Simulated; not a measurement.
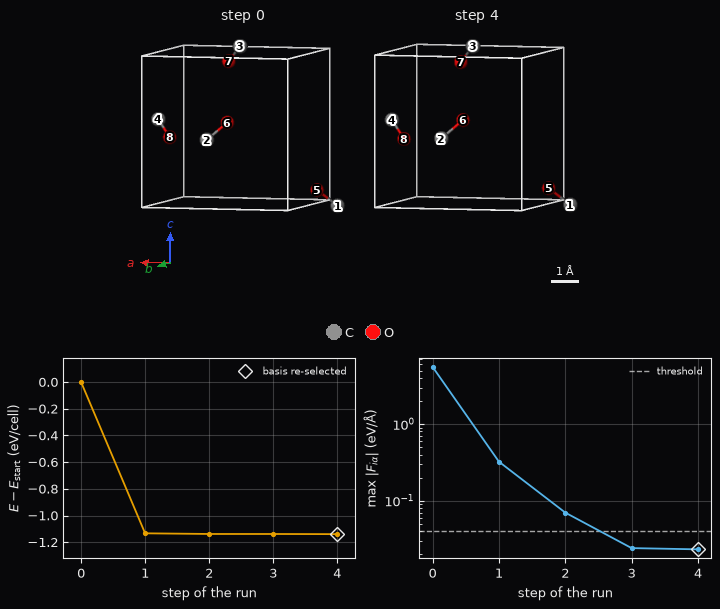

First and last geometry of a relaxation of crystalline CO (built on the database_198 type) (coarse preliminary run), with the history of the run. Style: ball-and-stick. Shown: the cell of the calculation, from a free direction.

Case: structure reported for this formula (P2_13, No. 198).

The calculation used DFT r2SCAN, scalar-relativistic, plane waves, PAW. Settings: plane-wave cutoff 500 eV; k-point mesh 4 × 4 × 4; occupations gaussian; smearing width 0.1 eV; no spin polarisation; cell and atoms relaxed; force threshold 0.04 eV/Å; at most 70 steps.

> What do the curves and the structures tell?

It converged. The energy falls by 1.139 eV per cell of the calculation in 3 accepted moves (4 points after the start). Largest force component: 5.6 eV/Å at the start, 0.023 eV/Å at the end. Pressure: 12.34 GPa at the start and 0.08 GPa at the end. The SCF was repeated once at an unchanged geometry on a basis and grid sized afresh for the cell, which shifted the energy by 1.1 meV per cell of the calculation at most. The largest moves relative to the cell, 0.12 Å, are those of O5, O6, O7 and O8. O6 goes along [−1 −1 1]. Largest moves by element: O 0.12 Å, C 0.06 Å. The drawn cell changes as follows: a = b = c 5.630 → 5.664 Å (+0.6 %); the volume changes by +1.8 %. Some distances before and after: C1–O5 1.063 → 1.126 Å. The space group stays P2_13 (No. 198). The run took 32 s on 1 thread of Intel(R) Xeon(R) 6975P-C (Granite Rapids), on a shared host, peak memory 0.78 GiB.
